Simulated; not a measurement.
**HCl: a two-dimensional strain map**

This session takes HCl and sets out to map the energy over biaxial and axial strain.

Computed with an electronic-structure code (DFT PBE+D3(BJ), scalar-relativistic, plane waves, PAW, unless a step's input says otherwise).

### 1 The system as given

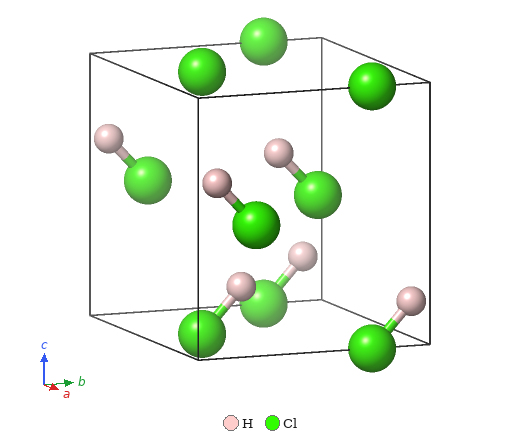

The starting structure, seen slightly off an axis (hydrogen pink, chlorine green). Atoms on the faces are drawn again on the opposite ones. The cell drawn here is the conventional one.

As a file:

```
H Cl
1.0
     2.91250   -2.52650    0.00000
     2.91250    2.52650    0.00000
     0.00000    0.00000    5.37300
H Cl
2 2
Direct
  0.91900 0.08100 0.83000
  0.08100 0.91900 0.33000
  0.75000 0.25000 0.00000
  0.25000 0.75000 0.50000
```

The cell is taken as given, not relaxed at this level.

### 2 Zero of energy

Reference values: F = -2192.9544 eV; pressure 2.80 GPa; largest force 1.723 eV/Å; gap on the mesh 5.83 eV. It was computed beforehand with the settings of the runs below.

### 3 The scan: a two-dimensional strain map

The cell is strained by p along both x and y and by q along z, with fractional coordinates fixed.

### 4 At p = -0.080, q = -0.080

File input.yaml:

```yaml
crystal:
  lattice:
    - [2.6795, -2.32438, 0.0]
    - [2.6795, 2.32438, 0.0]
    - [0.0, 0.0, 4.94316]
  atoms:
    - { symbol: H, position: [0.919, 0.081, 0.83] }
    - { symbol: H, position: [0.081, 0.919, 0.33] }
    - { symbol: Cl, position: [0.75, 0.25, 0.0] }
    - { symbol: Cl, position: [0.25, 0.75, 0.5] }
basis:
  ecutwfc: 420
kpoints:
  mp_grid: { grid: [6, 6, 4] }
hamiltonian:
  xc: pbe
  dispersion: d3bj
scf:
  occupations: { method: gaussian, width: 0.05 }
output:
  forces: true
  stress: true
  eigenvalues: true
```

Log, shortened:

```text
Warning: RAYON_NUM_THREADS=1 ignored (pool sized by the plan → 1); use --threads N
[...]
Pseudopotentials: kind: paw
Pseudopotential: H, paw, valence charge 1, recommended cutoff 420 eV (normal), H.paw
Pseudopotential: Cl, paw, valence charge 7, recommended cutoff 420 eV (normal), Cl.paw
Functional definition: PBE
[...]
Crystal: 4 atoms, lattice volume = 61.574 Å³
Basis set: ecut = 420 eV, 1211 PW (Γ), exchange–correlation on 48×48×72 points (8 copies of the dense FFT grid, shifted against one another)
Bands: 12, of which v1, the nominal top of the filled ones, is band 8 counted from 1 (7 counted from 0)
Symmetry: 4 space group operations
Space group: Cmc21 (ITA 36), of the structure as read, at distance tolerance 3.9e-5 Å
k-points: 39 of 144 (time reversal used)
[...]
SCF iter   1: F=—  HF=-2192.048416 eV  |F-HF|=—  |Δ(HF+E_count)|=         —  Δρ=2.54e-3  dr2=1.45e-3  ethr=1.77e-3  ⟨swp⟩=6.3  Hψ=3247  notcnv=0
[...]
SCF iter   6: F=-2192.042668 eV  HF=-2192.042668 eV  |F-HF|=7.10e-10  |Δ(HF+E_count)|=   7.07e-8  Δρ=2.80e-6  dr2=2.64e-9  ethr=2.59e-10  ⟨swp⟩=2.8  Hψ=1798  notcnv=0
[...]
SCF converged after 6 iterations
Free energy (F): -2192.042668 eV
[...]
E sigma→0 (E₀):  -2192.042668 eV
Fermi energy:    3.757263 eV
[...]
--- Forces (eV/Å), atoms counted from 1 ---
  atom   1  H      0.00000000    -4.44147674    -4.74080271
  atom   2  H     -0.00000000     4.44147674    -4.74080271
  atom   3  Cl    -0.00000000     4.63750363     4.74080043
  atom   4  Cl     0.00000000    -4.63750363     4.74080043
[...]
--- Stress (GPa, compression-positive) ---
        2.609900       0.000000      -0.000000
        0.000000      21.768039       0.000000
       -0.000000       0.000000      24.321215
  P = ⅓ Tr σ = 16.2331 GPa (162.331 kbar)
--- Band table (eV; the first three rows and the last of 39) ---
  k-point 0: bands = ["-15.0689", "-14.0023", "-5.3440", "-4.1602", "-0.3865", "-0.1898", "-0.1187", "0.4578", "7.0574", "7.8179", "8.7803", "9.6215"]
[...]
```

It took 2.5 s on 1 thread of an Arm CPU, shared host; peak memory 0.31 GiB.

### 5 Point p = -0.080, q = 0.000

input.yaml, as its differences from that of step 4:

```diff
@@ -4,3 +4,3 @@
     - [2.6795, 2.32438, 0.0]
-    - [0.0, 0.0, 4.94316]
+    - [0.0, 0.0, 5.373]
   atoms:
```

Log, shortened:

```text
[...]
SCF converged after 6 iterations
Free energy (F): -2192.654219 eV
[...]
E sigma→0 (E₀):  -2192.654219 eV
Fermi energy:    2.860583 eV
[...]
--- Forces (eV/Å), atoms counted from 1 ---
  atom   1  H      0.00000000    -2.36128781    -2.70385504
  atom   2  H      0.00000000     2.36128781    -2.70385504
  atom   3  Cl     0.00000000     2.40272875     2.70384847
  atom   4  Cl     0.00000000    -2.40272875     2.70384847
[...]
--- Stress (GPa, compression-positive) ---
        2.030401       0.000000       0.000000
        0.000000      10.740636       0.000000
        0.000000       0.000000      12.711656
  P = ⅓ Tr σ = 8.4942 GPa (84.942 kbar)
--- Band table (eV; the first three rows and the last of 39) ---
  k-point 0: bands = ["-15.2415", "-14.4658", "-5.7823", "-4.4748", "-0.9585", "-0.7453", "-0.6310", "-0.1725", "5.8937", "7.3323", "8.1799", "9.3727"]
[...]
```

It took 2.6 s on 1 thread of an Arm CPU, shared host; peak memory 0.31 GiB.

### 6 At p = -0.080, q = 0.080

input.yaml, as its differences from that of step 5:

```diff
@@ -4,3 +4,3 @@
     - [2.6795, 2.32438, 0.0]
-    - [0.0, 0.0, 5.373]
+    - [0.0, 0.0, 5.80284]
   atoms:
```

Log, shortened:

```text
Warning: RAYON_NUM_THREADS=1 ignored (pool sized by the plan → 1); use --threads N
[...]
[... 4 set-up lines as earlier in the session ...]
[...]
Crystal: 4 atoms, lattice volume = 72.282 Å³
Basis set: ecut = 420 eV, 1413 PW (Γ), exchange–correlation on 48×48×80 points (8 copies of the dense FFT grid, shifted against one another)
Bands: 12, of which v1, the nominal top of the filled ones, is band 8 counted from 1 (7 counted from 0)
[... 1 set-up line as earlier in the session ...]
Space group: Cmc21 (ITA 36), of the structure as read, at distance tolerance 4.2e-5 Å
k-points: 39 of 144 (time reversal used)
[...]
SCF iter   1: F=—  HF=-2192.921021 eV  |F-HF|=—  |Δ(HF+E_count)|=         —  Δρ=1.38e-3  dr2=5.35e-4  ethr=1.77e-3  ⟨swp⟩=6.9  Hψ=3261  notcnv=0
[...]
SCF iter   6: F=-2192.919722 eV  HF=-2192.919722 eV  |F-HF|=1.45e-10  |Δ(HF+E_count)|=   1.59e-9  Δρ=1.47e-6  dr2=7.61e-10  ethr=1.26e-10  ⟨swp⟩=2.2  Hψ=1642  notcnv=0
[...]
SCF converged after 6 iterations
Free energy (F): -2192.919722 eV
[...]
E sigma→0 (E₀):  -2192.919722 eV
Fermi energy:    2.076483 eV
[...]
--- Forces (eV/Å), atoms counted from 1 ---
  atom   1  H      0.00000000    -0.85082608    -0.99644753
  atom   2  H      0.00000000     0.85082608    -0.99644753
  atom   3  Cl    -0.00000000     0.80975571     0.99643871
  atom   4  Cl     0.00000000    -0.80975571     0.99643871
[...]
--- Stress (GPa, compression-positive) ---
        1.736813       0.000000      -0.000000
        0.000000       4.023311       0.000000
       -0.000000       0.000000       3.562555
  P = ⅓ Tr σ = 3.1076 GPa (31.076 kbar)
--- Band table (eV; the first three rows and the last of 39) ---
  k-point 0: bands = ["-15.3850", "-14.8257", "-6.0845", "-4.7696", "-1.4052", "-1.2483", "-1.0080", "-0.6868", "4.8398", "6.8829", "7.6273", "9.1629"]
[...]
```

Run time: 2.8 s. Hardware: 1 thread of an Arm CPU, shared host; peak memory 0.31 GiB.

### 7 Point p = 0.000, q = -0.080

input.yaml, as its differences from that of step 6:

```diff
@@ -2,5 +2,5 @@
   lattice:
-    - [2.6795, -2.32438, 0.0]
-    - [2.6795, 2.32438, 0.0]
-    - [0.0, 0.0, 5.80284]
+    - [2.9125, -2.5265, 0.0]
+    - [2.9125, 2.5265, 0.0]
+    - [0.0, 0.0, 4.94316]
   atoms:
```

Log, shortened:

```text
[...]
SCF converged after 6 iterations
Free energy (F): -2192.649602 eV
[...]
E sigma→0 (E₀):  -2192.649602 eV
Fermi energy:    2.081430 eV
[...]
--- Forces (eV/Å), atoms counted from 1 ---
  atom   1  H      0.00000000    -2.79260124    -2.76194540
  atom   2  H      0.00000000     2.79260124    -2.76194540
  atom   3  Cl     0.00000000     2.83368587     2.76194095
  atom   4  Cl     0.00000000    -2.83368587     2.76194095
[...]
--- Stress (GPa, compression-positive) ---
        0.453989       0.000000       0.000000
        0.000000      11.226952       0.000000
        0.000000       0.000000      11.329060
  P = ⅓ Tr σ = 7.6700 GPa (76.700 kbar)
--- Band table (eV; the first three rows and the last of 39) ---
  k-point 0: bands = ["-15.7723", "-14.9791", "-6.0221", "-5.4065", "-1.6997", "-1.5761", "-1.4672", "-1.0389", "5.2017", "6.6494", "7.1692", "8.2370"]
[...]
```

Run time: 3.1 s. Hardware: 1 thread of an Arm CPU, shared host; peak memory 0.32 GiB.

### 8 p = 0.000, q = 0.080

input.yaml, as its differences from that of step 7:

```diff
@@ -4,3 +4,3 @@
     - [2.9125, 2.5265, 0.0]
-    - [0.0, 0.0, 4.94316]
+    - [0.0, 0.0, 5.80284]
   atoms:
```

Log, shortened:

```text
[...]
SCF converged after 6 iterations
Free energy (F): -2193.010224 eV
[...]
E sigma→0 (E₀):  -2193.010224 eV
Fermi energy:    0.707242 eV
[...]
--- Forces (eV/Å), atoms counted from 1 ---
  atom   1  H      0.00000000    -0.00024043     0.03001346
  atom   2  H      0.00000000     0.00024043     0.03001346
  atom   3  Cl     0.00000000    -0.10861747    -0.03002436
  atom   4  Cl     0.00000000     0.10861747    -0.03002436
[...]
--- Stress (GPa, compression-positive) ---
        0.041975       0.000000       0.000000
        0.000000      -0.570839       0.000000
        0.000000       0.000000      -1.298963
  P = ⅓ Tr σ = -0.6093 GPa (-6.093 kbar)
--- Band table (eV; the first three rows and the last of 39) ---
  k-point 0: bands = ["-16.0577", "-15.6383", "-6.6750", "-5.8400", "-2.5709", "-2.4043", "-2.2834", "-2.0027", "3.4172", "5.4226", "6.2229", "7.8461"]
[...]
```

Run time: 3.5 s. Hardware: 1 thread of an Arm CPU, shared host; peak memory 0.33 GiB.

### 9 p = 0.080, q = -0.080

input.yaml, as its differences from that of step 8:

```diff
@@ -2,5 +2,5 @@
   lattice:
-    - [2.9125, -2.5265, 0.0]
-    - [2.9125, 2.5265, 0.0]
-    - [0.0, 0.0, 5.80284]
+    - [3.1455, -2.72862, 0.0]
+    - [3.1455, 2.72862, 0.0]
+    - [0.0, 0.0, 4.94316]
   atoms:
```

Log, shortened:

```text
[...]
SCF converged after 6 iterations
Free energy (F): -2192.928630 eV
[...]
E sigma→0 (E₀):  -2192.928630 eV
Fermi energy:    0.812516 eV
[...]
--- Forces (eV/Å), atoms counted from 1 ---
  atom   1  H      0.00000000    -1.33466983    -1.24268178
  atom   2  H      0.00000000     1.33466983    -1.24268178
  atom   3  Cl     0.00000000     1.25866732     1.24268065
  atom   4  Cl     0.00000000    -1.25866732     1.24268065
[...]
--- Stress (GPa, compression-positive) ---
       -0.255233       0.000000       0.000000
        0.000000       4.027935       0.000000
        0.000000       0.000000       3.884236
  P = ⅓ Tr σ = 2.5523 GPa (25.523 kbar)
--- Band table (eV; the first three rows and the last of 39) ---
  k-point 0: bands = ["-16.3225", "-15.7399", "-6.5651", "-6.3292", "-2.6726", "-2.5952", "-2.4909", "-2.1582", "3.7832", "5.4902", "6.1656", "7.1274"]
[...]
```

Run time: 3.7 s. Hardware: 1 thread of an Arm CPU, shared host; peak memory 0.33 GiB.

### 10 Point p = 0.080, q = 0.000

input.yaml, as its differences from that of step 9:

```diff
@@ -4,3 +4,3 @@
     - [3.1455, 2.72862, 0.0]
-    - [0.0, 0.0, 4.94316]
+    - [0.0, 0.0, 5.373]
   atoms:
```

Log, shortened:

```text
Warning: RAYON_NUM_THREADS=1 ignored (pool sized by the plan → 1); use --threads N
[...]
[... 4 set-up lines as earlier in the session ...]
[...]
Crystal: 4 atoms, lattice volume = 92.232 Å³
Basis set: ecut = 420 eV, 1795 PW (Γ), exchange–correlation on 60×60×72 points (8 copies of the dense FFT grid, shifted against one another)
Bands: 12, of which v1, the nominal top of the filled ones, is band 8 counted from 1 (7 counted from 0)
[... 1 set-up line as earlier in the session ...]
Space group: Cmc21 (ITA 36), of the structure as read, at distance tolerance 4.5e-5 Å
k-points: 39 of 144 (time reversal used)
[...]
SCF iter   1: F=—  HF=-2193.006978 eV  |F-HF|=—  |Δ(HF+E_count)|=         —  Δρ=1.20e-3  dr2=7.49e-4  ethr=1.77e-3  ⟨swp⟩=7.0  Hψ=3384  notcnv=0
[...]
SCF iter   6: F=-2193.006376 eV  HF=-2193.006376 eV  |F-HF|=6.17e-10  |Δ(HF+E_count)|=   1.37e-8  Δρ=1.23e-6  dr2=1.41e-9  ethr=1.16e-10  ⟨swp⟩=2.0  Hψ=1644  notcnv=0
[...]
SCF converged after 6 iterations
Free energy (F): -2193.006376 eV
[...]
E sigma→0 (E₀):  -2193.006376 eV
Fermi energy:    0.201801 eV
[...]
--- Forces (eV/Å), atoms counted from 1 ---
  atom   1  H      0.00000000    -0.12160422    -0.12923716
  atom   2  H      0.00000000     0.12160422    -0.12923716
  atom   3  Cl     0.00000000    -0.01536434     0.12922822
  atom   4  Cl     0.00000000     0.01536434     0.12922822
[...]
--- Stress (GPa, compression-positive) ---
       -0.379940       0.000000       0.000000
        0.000000      -0.654437       0.000000
        0.000000       0.000000      -0.382064
  P = ⅓ Tr σ = -0.4721 GPa (-4.721 kbar)
--- Band table (eV; the first three rows and the last of 39) ---
  k-point 0: bands = ["-16.4681", "-16.0409", "-6.9040", "-6.4968", "-3.0921", "-2.9286", "-2.9238", "-2.6031", "3.0067", "4.7645", "5.7198", "6.9386"]
[...]
```

Run time: 3.9 s. Hardware: 1 thread of an Arm CPU, shared host; peak memory 0.33 GiB.

### 11 p = 0.080, q = 0.080

input.yaml, as its differences from that of step 10:

```diff
@@ -4,3 +4,3 @@
     - [3.1455, 2.72862, 0.0]
-    - [0.0, 0.0, 5.373]
+    - [0.0, 0.0, 5.80284]
   atoms:
```

Log, shortened:

```text
[...]
SCF converged after 6 iterations
Free energy (F): -2192.905041 eV
[...]
E sigma→0 (E₀):  -2192.905041 eV
Fermi energy:    -0.336602 eV
[...]
--- Forces (eV/Å), atoms counted from 1 ---
  atom   1  H      0.00000000     0.77193378     0.83324523
  atom   2  H      0.00000000    -0.77193378     0.83324523
  atom   3  Cl     0.00000000    -0.93314292    -0.83326534
  atom   4  Cl     0.00000000     0.93314292    -0.83326534
[...]
--- Stress (GPa, compression-positive) ---
       -0.419898       0.000000      -0.000000
        0.000000      -3.432169      -0.000000
       -0.000000      -0.000000      -3.892987
  P = ⅓ Tr σ = -2.5817 GPa (-25.817 kbar)
--- Band table (eV; the first three rows and the last of 39) ---
  k-point 0: bands = ["-16.5875", "-16.2770", "-7.1354", "-6.6386", "-3.4225", "-3.2754", "-3.2114", "-2.9717", "2.2985", "4.0926", "5.3400", "6.7824"]
[...]
```

Run time: 4.1 s. Hardware: 1 thread of an Arm CPU, shared host; peak memory 0.34 GiB.

### 12 At p = -0.080, q = -0.040

input.yaml, as its differences from that of step 11:

```diff
@@ -2,5 +2,5 @@
   lattice:
-    - [3.1455, -2.72862, 0.0]
-    - [3.1455, 2.72862, 0.0]
-    - [0.0, 0.0, 5.80284]
+    - [2.6795, -2.32438, 0.0]
+    - [2.6795, 2.32438, 0.0]
+    - [0.0, 0.0, 5.15808]
   atoms:
```

Log, shortened:

```text
Warning: RAYON_NUM_THREADS=1 ignored (pool sized by the plan → 1); use --threads N
[...]
[... 4 set-up lines as earlier in the session ...]
[...]
Crystal: 4 atoms, lattice volume = 64.251 Å³
Basis set: ecut = 420 eV, 1263 PW (Γ), exchange–correlation on 48×48×72 points (8 copies of the dense FFT grid, shifted against one another)
Bands: 12, of which v1, the nominal top of the filled ones, is band 8 counted from 1 (7 counted from 0)
[... 1 set-up line as earlier in the session ...]
Space group: Cmc21 (ITA 36), of the structure as read, at distance tolerance 4.0e-5 Å
k-points: 39 of 144 (time reversal used)
[...]
SCF iter   1: F=—  HF=-2192.401710 eV  |F-HF|=—  |Δ(HF+E_count)|=         —  Δρ=2.12e-3  dr2=1.01e-3  ethr=1.77e-3  ⟨swp⟩=6.6  Hψ=3286  notcnv=0
[...]
SCF iter   6: F=-2192.396917 eV  HF=-2192.396917 eV  |F-HF|=1.34e-10  |Δ(HF+E_count)|=   3.68e-8  Δρ=2.58e-6  dr2=2.28e-9  ethr=1.76e-10  ⟨swp⟩=2.5  Hψ=1719  notcnv=0
[...]
SCF converged after 6 iterations
Free energy (F): -2192.396917 eV
[...]
E sigma→0 (E₀):  -2192.396917 eV
Fermi energy:    3.292916 eV
[...]
--- Forces (eV/Å), atoms counted from 1 ---
  atom   1  H      0.00000000    -3.32164454    -3.68165640
  atom   2  H     -0.00000000     3.32164454    -3.68165640
  atom   3  Cl    -0.00000000     3.42940747     3.68165100
  atom   4  Cl     0.00000000    -3.42940747     3.68165100
[...]
--- Stress (GPa, compression-positive) ---
        2.272263       0.000000      -0.000000
        0.000000      15.589331       0.000000
       -0.000000       0.000000      18.191270
  P = ⅓ Tr σ = 12.0176 GPa (120.176 kbar)
--- Band table (eV; the first three rows and the last of 39) ---
  k-point 0: bands = ["-15.1595", "-14.2489", "-5.5833", "-4.3197", "-0.6907", "-0.4492", "-0.4192", "0.1265", "6.4593", "7.5663", "8.4707", "9.4916"]
[...]
```

It took 2.5 s on 1 thread of an Arm CPU, shared host; peak memory 0.31 GiB.

### 13 At p = -0.080, q = 0.040

input.yaml, as its differences from that of step 12:

```diff
@@ -4,3 +4,3 @@
     - [2.6795, 2.32438, 0.0]
-    - [0.0, 0.0, 5.15808]
+    - [0.0, 0.0, 5.58792]
   atoms:
```

Log, shortened:

```text
[...]
SCF converged after 6 iterations
Free energy (F): -2192.825153 eV
[...]
E sigma→0 (E₀):  -2192.825153 eV
Fermi energy:    2.456274 eV
[...]
--- Forces (eV/Å), atoms counted from 1 ---
  atom   1  H      0.00000000    -1.54310683    -1.80891140
  atom   2  H      0.00000000     1.54310683    -1.80891140
  atom   3  Cl     0.00000000     1.53611127     1.80890416
  atom   4  Cl     0.00000000    -1.53611127     1.80890416
[...]
--- Stress (GPa, compression-positive) ---
        1.858191       0.000000       0.000000
        0.000000       6.956500       0.000000
        0.000000       0.000000       7.848114
  P = ⅓ Tr σ = 5.5543 GPa (55.543 kbar)
--- Band table (eV; the first three rows and the last of 39) ---
  k-point 0: bands = ["-15.3163", "-14.6569", "-5.9477", "-4.6249", "-1.1952", "-1.0106", "-0.8268", "-0.4426", "5.3551", "7.1080", "7.8998", "9.2636"]
[...]
```

Run time: 3 s. Hardware: 1 thread of an Arm CPU, shared host; peak memory 0.31 GiB.

### 14 Point p = -0.040, q = -0.080

input.yaml, as its differences from that of step 13:

```diff
@@ -2,5 +2,5 @@
   lattice:
-    - [2.6795, -2.32438, 0.0]
-    - [2.6795, 2.32438, 0.0]
-    - [0.0, 0.0, 5.58792]
+    - [2.796, -2.42544, 0.0]
+    - [2.796, 2.42544, 0.0]
+    - [0.0, 0.0, 4.94316]
   atoms:
```

Log, shortened:

```text
[...]
SCF converged after 6 iterations
Free energy (F): -2192.394647 eV
[...]
E sigma→0 (E₀):  -2192.394647 eV
Fermi energy:    2.857954 eV
[...]
--- Forces (eV/Å), atoms counted from 1 ---
  atom   1  H      0.00000000    -3.59530020    -3.68942365
  atom   2  H      0.00000000     3.59530020    -3.68942365
  atom   3  Cl    -0.00000000     3.70931674     3.68942277
  atom   4  Cl     0.00000000    -3.70931674     3.68942277
[...]
--- Stress (GPa, compression-positive) ---
        1.249626       0.000000      -0.000000
        0.000000      15.977286       0.000000
       -0.000000       0.000000      16.949422
  P = ⅓ Tr σ = 11.3921 GPa (113.921 kbar)
--- Band table (eV; the first three rows and the last of 39) ---
  k-point 0: bands = ["-15.4424", "-14.5209", "-5.7018", "-4.8306", "-1.0945", "-0.9386", "-0.8406", "-0.3472", "6.0631", "7.2100", "7.9029", "8.8888"]
[...]
```

Wall time 3 s (1 thread of an Arm CPU, shared host); peak memory 0.31 GiB.

### 15 At p = -0.040, q = 0.000

input.yaml, as its differences from that of step 14:

```diff
@@ -4,3 +4,3 @@
     - [2.796, 2.42544, 0.0]
-    - [0.0, 0.0, 4.94316]
+    - [0.0, 0.0, 5.373]
   atoms:
```

Log, shortened:

```text
[...]
SCF converged after 6 iterations
Free energy (F): -2192.842068 eV
[...]
E sigma→0 (E₀):  -2192.842068 eV
Fermi energy:    2.049764 eV
[...]
--- Forces (eV/Å), atoms counted from 1 ---
  atom   1  H      0.00000000    -1.75815682    -1.93669930
  atom   2  H      0.00000000     1.75815682    -1.93669930
  atom   3  Cl     0.00000000     1.74632203     1.93669278
  atom   4  Cl     0.00000000    -1.74632203     1.93669278
[...]
--- Stress (GPa, compression-positive) ---
        0.836525       0.000000       0.000000
        0.000000       6.932901       0.000000
        0.000000       0.000000       7.956089
  P = ⅓ Tr σ = 5.2418 GPa (52.418 kbar)
--- Band table (eV; the first three rows and the last of 39) ---
  k-point 0: bands = ["-15.6061", "-14.9345", "-6.1143", "-5.0984", "-1.6225", "-1.4092", "-1.3489", "-0.9245", "5.0240", "6.6713", "7.3272", "8.6595"]
[...]
```

Wall time 3 s (1 thread of an Arm CPU, shared host); peak memory 0.31 GiB.

### 16 Point p = -0.040, q = 0.080

input.yaml, as its differences from that of step 15:

```diff
@@ -4,3 +4,3 @@
     - [2.796, 2.42544, 0.0]
-    - [0.0, 0.0, 5.373]
+    - [0.0, 0.0, 5.80284]
   atoms:
```

Log, shortened:

```text
[...]
SCF converged after 6 iterations
Free energy (F): -2192.995729 eV
[...]
E sigma→0 (E₀):  -2192.995729 eV
Fermi energy:    1.343181 eV
[...]
--- Forces (eV/Å), atoms counted from 1 ---
  atom   1  H      0.00000000    -0.41731467    -0.45426713
  atom   2  H      0.00000000     0.41731467    -0.45426713
  atom   3  Cl     0.00000000     0.34065679     0.45426017
  atom   4  Cl     0.00000000    -0.34065679     0.45426017
[...]
--- Stress (GPa, compression-positive) ---
        0.642476       0.000000       0.000000
        0.000000       1.433148       0.000000
        0.000000       0.000000       0.778862
  P = ⅓ Tr σ = 0.9515 GPa (9.515 kbar)
--- Band table (eV; the first three rows and the last of 39) ---
  k-point 0: bands = ["-15.7415", "-15.2562", "-6.3979", "-5.3437", "-2.0359", "-1.8688", "-1.6985", "-1.3973", "4.0837", "6.1432", "6.8354", "8.4675"]
[...]
```

Wall time 3.2 s (1 thread of an Arm CPU, shared host); peak memory 0.32 GiB.

### 17 At p = 0.000, q = -0.040

input.yaml, as its differences from that of step 16:

```diff
@@ -2,5 +2,5 @@
   lattice:
-    - [2.796, -2.42544, 0.0]
-    - [2.796, 2.42544, 0.0]
-    - [0.0, 0.0, 5.80284]
+    - [2.9125, -2.5265, 0.0]
+    - [2.9125, 2.5265, 0.0]
+    - [0.0, 0.0, 5.15808]
   atoms:
```

Log, shortened:

```text
[...]
SCF converged after 6 iterations
Free energy (F): -2192.836503 eV
[...]
E sigma→0 (E₀):  -2192.836503 eV
Fermi energy:    1.702065 eV
[...]
--- Forces (eV/Å), atoms counted from 1 ---
  atom   1  H      0.00000000    -1.92753022    -1.98188672
  atom   2  H      0.00000000     1.92753022    -1.98188672
  atom   3  Cl     0.00000000     1.91044015     1.98188027
  atom   4  Cl     0.00000000    -1.91044015     1.98188027
[...]
--- Stress (GPa, compression-positive) ---
        0.283377       0.000000       0.000000
        0.000000       7.110747       0.000000
        0.000000       0.000000       7.663184
  P = ⅓ Tr σ = 5.0191 GPa (50.191 kbar)
--- Band table (eV; the first three rows and the last of 39) ---
  k-point 0: bands = ["-15.8545", "-15.1759", "-6.2334", "-5.5240", "-1.9589", "-1.7751", "-1.7396", "-1.3162", "4.7204", "6.3348", "6.8954", "8.1253"]
[...]
```

Wall time 3.1 s (1 thread of an Arm CPU, shared host); peak memory 0.32 GiB.

(Continued in part 2 of 2.)
